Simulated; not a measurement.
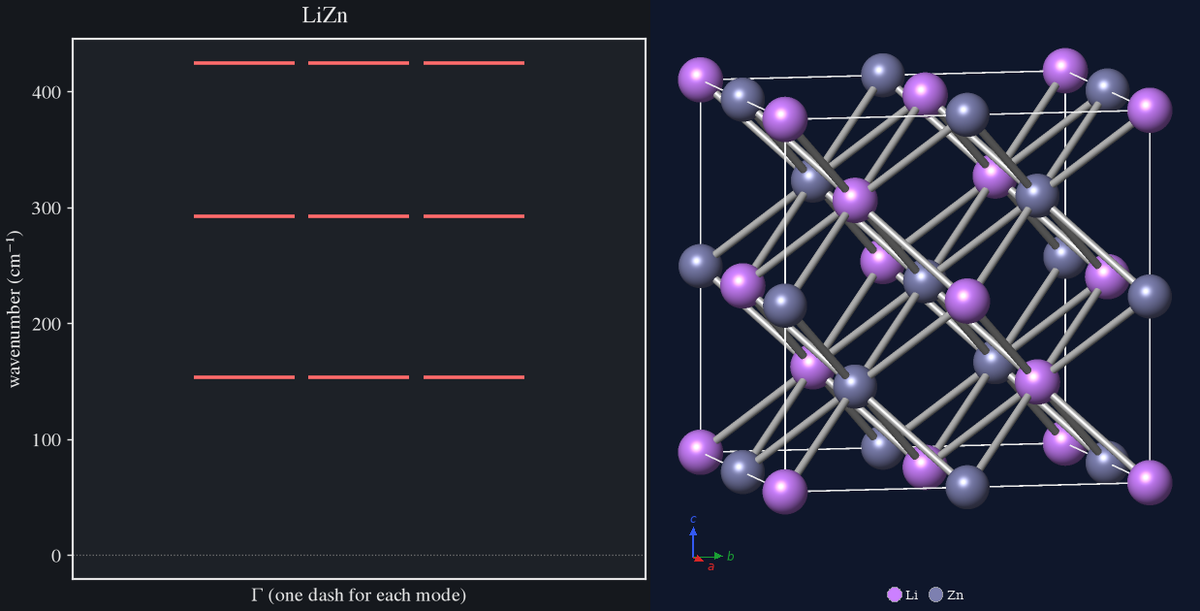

Figure. Zone-centre optical phonon frequencies (the three acoustic modes are left out) for LiZn, space group Fd-3m (No. 227). The conventional cell is drawn beside the plot.

No frequency is imaginary, so the structure is stable to these displacements (zone-boundary modes weren't tested here). The highest mode lies at 424.2 cm⁻¹. The optical modes lie at 153.4 (×3), 292.0 (×3), 424.2 (×3) cm⁻¹.

How it was computed, with an electronic-structure code: harmonic phonon frequencies at the zone centre with atoms at rest in the given cell, without the long-range term of polar modes, the three translations left out, imaginary frequencies are negative; plane waves with PAW datasets, Γ-centred k mesh. Level: PBEsol, no spin polarisation.

- wave cutoff: 420 eV
- k mesh: 12×12×12
- occupations: Fermi–Dirac
- smearing width: 0.15 eV
- volume relative to the relaxed cell: 0.98
- phonon method: linear response

The given structure:
```
CELL_PARAMETERS angstrom
0.00000 3.00919 3.00919
3.00919 0.00000 3.00919
3.00919 3.00919 0.00000
ATOMIC_POSITIONS crystal
Li 0.50000 0.50000 0.50000
Li 0.75000 0.75000 0.75000
Zn 0.00000 0.00000 0.00000
Zn 0.25000 0.25000 0.25000
```

Caveats: metal sensitive to the k mesh.

Time and hardware: the PBEsol phonon run behind this took 59 s of wall time on one thread of Arm Neoverse V1, with a peak memory of 0.87 GiB. Launch command: `dft run input.yaml --threads 1 --pin off --max-ram 3072MiB --backend cpu --events-out ev --progress --plain --runs-dir out`. The host was shared, so the time is rough. The program was a development build.
